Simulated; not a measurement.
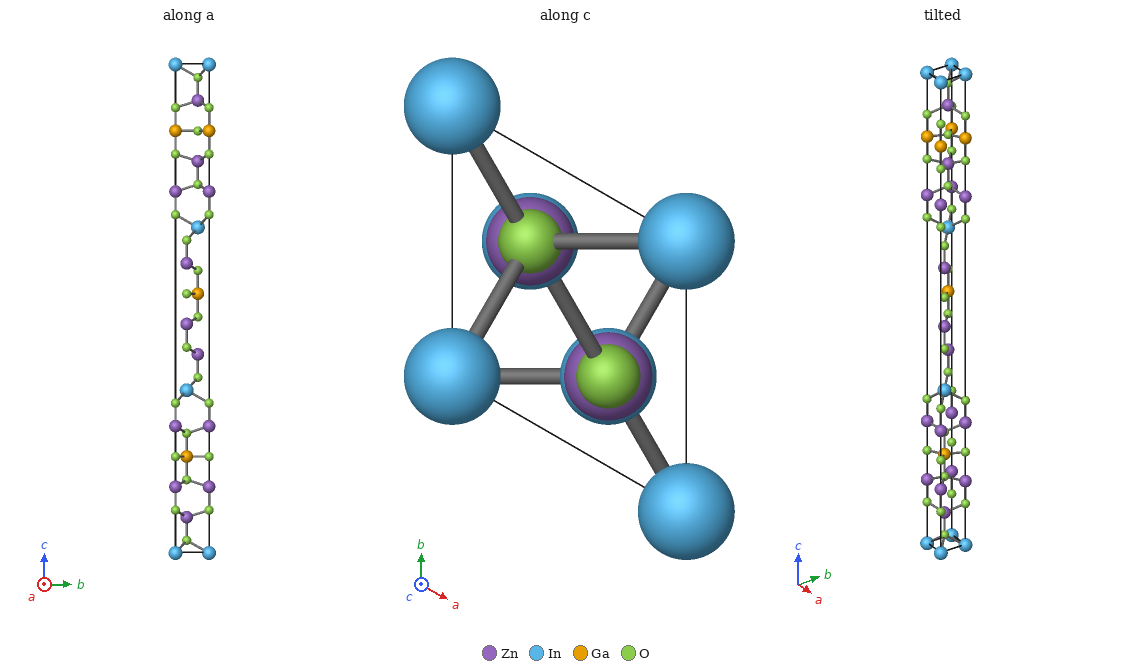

Crystal structure, ball-and-stick style, seen along the a axis, along the c axis and slightly off an axis. One conventional unit cell is framed, with atoms on its boundary repeated. Cell: a = 3.288 Å, b = 3.288 Å, c = 41.392 Å, α = 90.00°, β = 90.00°, γ = 120.00°.

In words:

Its composition is Zn₃InGaO₆. The space group is R3m (No. 160); the lattice is rhombohedral (trigonal R). It has 33 atoms to the cell (9 Zn, 3 In, 3 Ga, 18 O). Around each Zn lie four O in a tetrahedral arrangement at about 2.0 Å. Each In atom has six O in a distorted octahedral arrangement at about 2.2 Å around it. The Ga atoms are each bonded to five O in a trigonal bipyramidal arrangement at about 1.9 to 2.0 Å. Numbers of contacts at bonding distance: O 3 to 4 (mean 3.8). The bonds build a three-dimensional framework.

The model was built from a structure listed in the Materials Project. Earlier steps of the study, as a rule a relaxation of our own, may have changed the cell and positions, so they can lie some per cent off the listed ones. An electronic-structure calculation with the program was run on it.

Cost: the run behind this (11 atoms in its input, 2 SCF iterations) took 89 s of wall time on 2 threads of virtual AMD Turin (Zen 5), with a peak memory of 1.6 GiB. The command was `dft run input.yaml --threads 2 --pin off --max-ram 5120MiB --backend cpu --events-out ev --progress --plain --runs-dir out`. The host was shared, and the program was a development build.
